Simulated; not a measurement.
**TiSi: density, localisation and related maps**

```cif
data_structure
_symmetry_space_group_name_H-M 'P 1'
_symmetry_Int_Tables_number 1
_cell_length_a 3.6326
_cell_length_b 4.2352
_cell_length_c 3.8042
_cell_angle_alpha 90.000
_cell_angle_beta 91.432
_cell_angle_gamma 90.000
_cell_volume 58.51
loop_
_atom_site_label
_atom_site_type_symbol
_atom_site_fract_x
_atom_site_fract_y
_atom_site_fract_z
_atom_site_occupancy
Ti1 Ti 0.00000 0.50000 0.00000 1
Ti2 Ti 0.50000 0.00000 0.00000 1
Si1 Si 0.00000 0.00000 0.50000 1
Si2 Si 0.50000 0.50000 0.50000 1
```

Space group C2/m; a structure from a database of computed crystals, not necessarily the ambient phase; changed on purpose from its base cell (strain +0.0250 x Voigt [0, 0, 0, 0, 1, 0], atoms carried along); computed pressure about −4 GPa in this cell; computed without spin polarisation.

Theory: DFT PBEsol, scalar-relativistic, plane waves, PAW.

In a PAW calculation such maps are meaningful between the atoms, not at the nuclei.

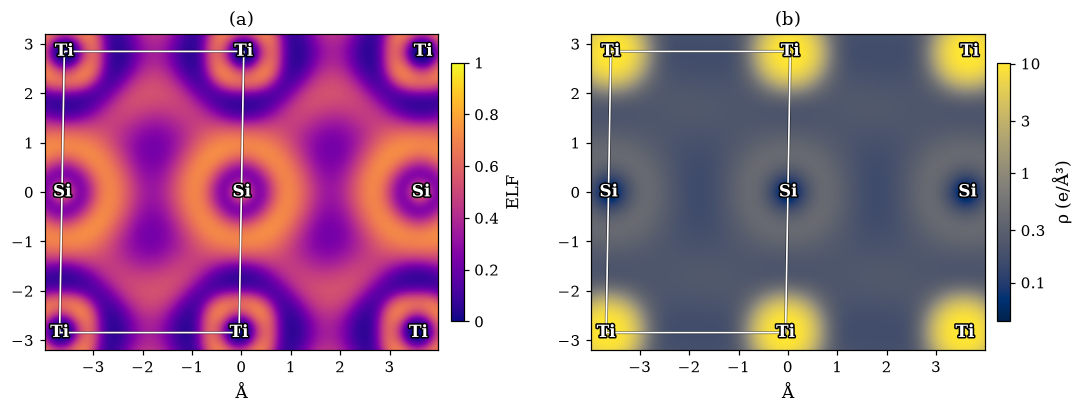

Figure 1. (a) ELF; (b) valence pseudo-density on the (011) plane of the conventional cell.

### What do the fields say about this system?

Atoms in the plane: Ti and Si. Ti–Si (2.85 Å): ρ at the midpoint is about 0.23 e/Å³; the ELF peaks at about 0.70 in the valence shell of Si, 1.0 Å from its nucleus, and is about 0.35 at the midpoint. Between the atoms the lowest density in this plane is 0.16 e/Å³. The features right at Ti lie inside the PAW spheres, where the map follows smoothed inner orbitals and isn't to be read closely.

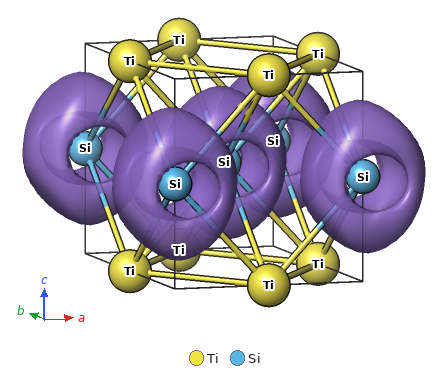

Figure 2. Isosurface of the electron localisation function at 0.65 (purple), seen slightly off an axis. Core shells and regions of very low density are left out. Sticks mark near contacts.

### Where are the electrons localised?

At this value the surface marks out two regions wrapped around Si (the valence shell of each), counted in one cell of 4 atoms. Any copies at cell faces, edges or corners count once.


Ti–Si (2.60 Å): the ELF peaks at about 0.75 in the valence shell of Si, 0.9 Å from its nucleus, and is about 0.40 at the midpoint. Ti–Ti (2.79 Å): the ELF is about 0.30 at the midpoint.

### Does the calculation give a band gap?

It has no gap at the Fermi level at this level of theory.

Cost: the PBEsol single point behind this (2 atoms in its input) took 30 s (wall time) on one thread of AMD EPYC 7R43 (Zen 3), with a peak memory of 0.65 GiB. The command was `dft run input.yaml --threads 1 --pin off --max-ram 2560MiB --backend cpu --events-out ev --progress --plain --runs-dir out`. The host was shared, and the program was a development build.
